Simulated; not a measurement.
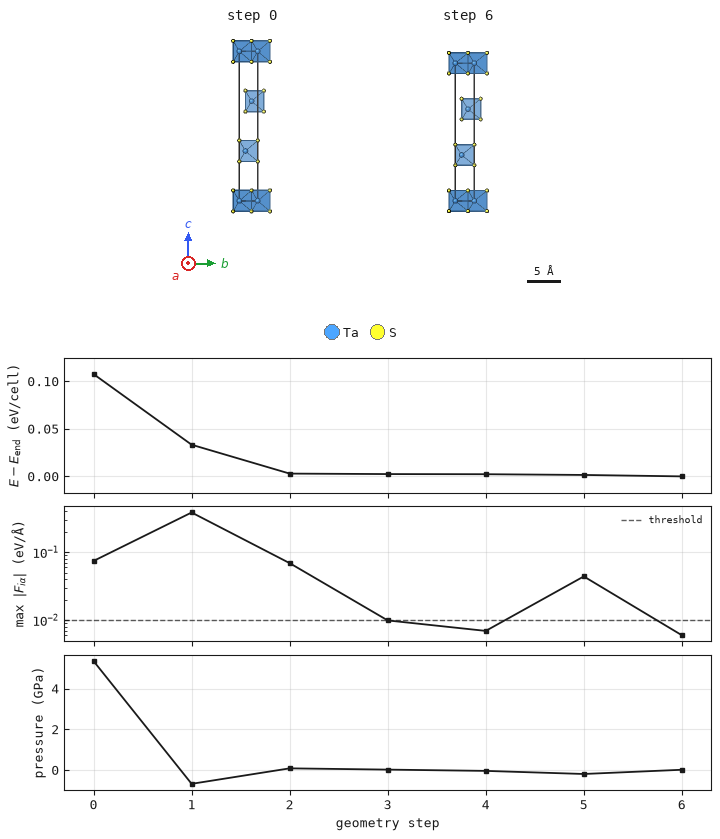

First and last geometry of a relaxation of solid TaS2 (a generated structure, set up in R3m), with the history of the run. A polyhedral model of the conventional cell (3 times the calculation's cell), seen along the a axis. Lengths and directions refer to the drawn axes.

Case: W → Ta on all its sites, cell and atoms relaxed.

The calculation used DFT PBE, scalar-relativistic, plane waves, PAW. Set-up: plane-wave cutoff 420 eV; k-point mesh 15 × 15 × 15; occupations gaussian; smearing width 0.1 eV; no spin polarisation; cell and atoms relaxed; force threshold 0.01 eV/Å; at most 60 steps.

Q: Read the history and describe the run.

A: The run was cut off at its time limit before it had confirmed the relaxation, so the last structure need not be the relaxed one. Over 6 geometry steps the energy falls by 0.108 eV per cell of the calculation. Largest force component: 0.075 eV/Å at the start, 0.006 eV/Å at the end. Pressure: 5.35 GPa at the start and 0.02 GPa at the end. The largest moves relative to the cell, 0.095 Å, are those of S atoms. Ta stays in place. The drawn cell changes as follows: a = b 3.233 → 3.341 Å (+3.3 %), c 22.744 → 20.944 Å (−7.9 %); the volume changes by −1.7 %. Some distances before and after: Ta–Ta 3.233 → 3.341 Å, S–Ta 2.454 → 2.482 Å. Bond angles that change, for instance: S–Ta–S 81.0° → 78.0°, Ta–S–Ta 82.4° → 84.6°, S–Ta–S 82.4° → 84.6°. The space group stays R3m (No. 160).

Cost: the PBE cell relaxation behind this (3 atoms in its input) was stopped at its time limit after 10 min of wall time on one thread (processor not recorded). The command was `dft run input.yaml --threads 1 --pin off --max-ram 1331MiB --backend cpu --events-out ev --progress --plain --runs-dir out`. The program was a development build.
